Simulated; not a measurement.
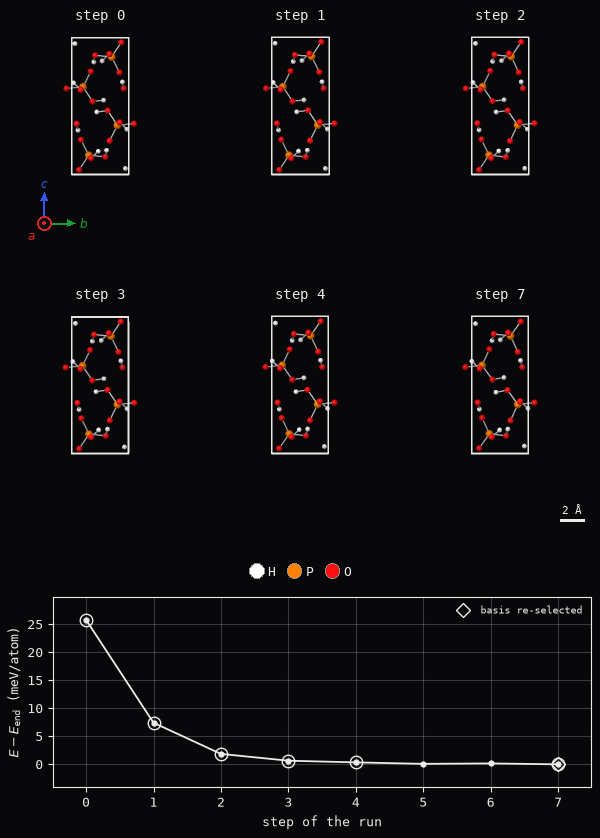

Frames of a relaxation of a crystal of PH3O4 (set up in P2_1/c) (coarse preliminary run), marked on the history of the run. A ball-and-stick model of the cell of the calculation, seen along the a axis.

Computed with an electronic-structure code, DFT PBE+D3(BJ), scalar-relativistic, plane waves, PAW.

The input:
```yaml
crystal:
  lattice:
    - [5.7572, 0.0, 0.0]
    - [0.0, 4.831, 0.0]
    - [-1.063867409, 0.0, 11.5250016111]
  atoms:
    - { symbol: H, position: [0.47077, 0.61234, 0.17676] }
    - { symbol: H, position: [0.52923, 0.11234, 0.32324] }
    - { symbol: H, position: [0.52923, 0.38766, 0.82324] }
    - { symbol: H, position: [0.47077, 0.88766, 0.67676] }
    - { symbol: H, position: [0.86963, 0.46585, 0.16958] }
    - { symbol: H, position: [0.13037, 0.96585, 0.33042] }
    - { symbol: H, position: [0.13037, 0.53415, 0.83042] }
    - { symbol: H, position: [0.86963, 0.03415, 0.66958] }
    - { symbol: H, position: [0.2663, 0.94045, 0.04327] }
    - { symbol: H, position: [0.7337, 0.44045, 0.45673] }
    - { symbol: H, position: [0.7337, 0.05955, 0.95673] }
    - { symbol: H, position: [0.2663, 0.55955, 0.54327] }
    - { symbol: P, position: [0.209186, 0.300444, 0.140186] }
    - { symbol: P, position: [0.790814, 0.800444, 0.359814] }
    - { symbol: P, position: [0.790814, 0.699556, 0.859814] }
    - { symbol: P, position: [0.209186, 0.199556, 0.640186] }
    - { symbol: O, position: [0.28348, 0.16461, 0.25344] }
    - { symbol: O, position: [0.71652, 0.66461, 0.24656] }
    - { symbol: O, position: [0.71652, 0.83539, 0.74656] }
    - { symbol: O, position: [0.28348, 0.33539, 0.75344] }
    - { symbol: O, position: [0.32284, 0.58886, 0.12898] }
    - { symbol: O, position: [0.67716, 0.08886, 0.37102] }
    - { symbol: O, position: [0.67716, 0.41114, 0.87102] }
    - { symbol: O, position: [0.32284, 0.91114, 0.62898] }
    - { symbol: O, position: [0.94287, 0.34091, 0.11918] }
    - { symbol: O, position: [0.05713, 0.84091, 0.38082] }
    - { symbol: O, position: [0.05713, 0.65909, 0.88082] }
    - { symbol: O, position: [0.94287, 0.15909, 0.61918] }
    - { symbol: O, position: [0.27548, 0.13198, 0.03367] }
    - { symbol: O, position: [0.72452, 0.63198, 0.46633] }
    - { symbol: O, position: [0.72452, 0.86802, 0.96633] }
    - { symbol: O, position: [0.27548, 0.36802, 0.53367] }
basis:
  ecutwfc: 420
kpoints:
  mp_grid: { grid: [4, 4, 2] }
hamiltonian:
  xc: pbe
  dispersion: d3bj
scf:
  occupations: { method: gaussian, width: 0.1 }
output:
  forces: true
  stress: true
  eigenvalues: true
relax:
  adjacent_minimum: "off"
  f_tol: 0.05
  max_steps: 70
  cell: { stress_tol: 0.5 }
```

Launched with:
```bash
dft run input.yaml --threads 8 --pin off --max-ram 16384MiB --backend cpu --events-out ev --progress --plain --runs-dir out
```

> Describe the path.

After 6 accepted moves (7 points after the start) the energy has fallen by 25.8 meV per atom. The largest force component goes from 2.6 to 0.034 eV/Å. Pressure: 8.03 GPa at the start and −0.06 GPa at the end. The SCF was repeated once at an unchanged geometry on a basis and grid sized afresh for the cell, which shifted the energy by 0.2 meV per atom at most. The largest moves relative to the cell, 0.14 Å, are those of 12 atoms (H1, H2, H3, H4 and others). H4 goes along [1 −2 0]. Largest moves by element: H 0.14 Å, O 0.12 Å, P 0.07 Å. Cell: a 5.757 → 5.796 Å (+0.7 %), b 4.831 → 4.793 Å (−0.8 %), c 11.574 → 11.623 Å (+0.4 %), β 95.3° → 95.5°. Volume +0.3 %. Some distances before and after: H5–O25 0.963 → 1.025 Å, H10–O30 0.934 → 0.993 Å, H1–O21 0.978 → 1.035 Å, P13–O17 1.493 → 1.520 Å. The space group stays P2_1/c (No. 14). The run took 66 s on 8 threads of Intel(R) Xeon(R) Platinum 8375C CPU @ 2.90GHz (Ice Lake) (shared host), peak memory 1.8 GiB. Energy changes below include the shifts from bases selected anew. From step 0 to 1: H atoms move most (0.05 Å), volume +1.4 %, energy −18.4 meV per atom. From step 1 to 2: H atoms move most (0.05 Å), volume −0.7 %, energy −5.6 meV per atom. From step 2 to 3: H atoms move most (0.04 Å), volume −0.6 %, energy −1.2 meV per atom. From step 3 to 4: H atoms move most (0.05 Å), volume +0.3 %, energy −0.3 meV per atom. From step 4 to 7: H atoms move most (0.04 Å), energy −0.4 meV per atom.

```json
{"step": "0", "E − E(0), meV/atom": "0.00", "largest force component, eV/Å": "2.6077", "pressure, GPa": "8.03", "volume, Å³/atom": "10.017", "note": ""}
{"step": "1", "E − E(0), meV/atom": "-18.37", "largest force component, eV/Å": "0.7692", "pressure, GPa": "3.13", "volume, Å³/atom": "10.154", "note": ""}
{"step": "2", "E − E(0), meV/atom": "-23.92", "largest force component, eV/Å": "0.2284", "pressure, GPa": "0.21", "volume, Å³/atom": "10.085", "note": ""}
{"step": "3", "E − E(0), meV/atom": "-25.14", "largest force component, eV/Å": "0.1898", "pressure, GPa": "0.18", "volume, Å³/atom": "10.022", "note": ""}
{"step": "4", "E − E(0), meV/atom": "-25.44", "largest force component, eV/Å": "0.0869", "pressure, GPa": "-0.16", "volume, Å³/atom": "10.051", "note": ""}
{"step": "5", "E − E(0), meV/atom": "-25.70", "largest force component, eV/Å": "0.0652", "pressure, GPa": "-0.13", "volume, Å³/atom": "10.017", "note": ""}
{"step": "6", "E − E(0), meV/atom": "-25.62", "largest force component, eV/Å": "0.0336", "pressure, GPa": "-0.07", "volume, Å³/atom": "10.043", "note": ""}
{"step": "7", "E − E(0), meV/atom": "-25.79", "largest force component, eV/Å": "0.0337", "pressure, GPa": "-0.06", "volume, Å³/atom": "10.043", "note": "same geometry, new basis"}
```
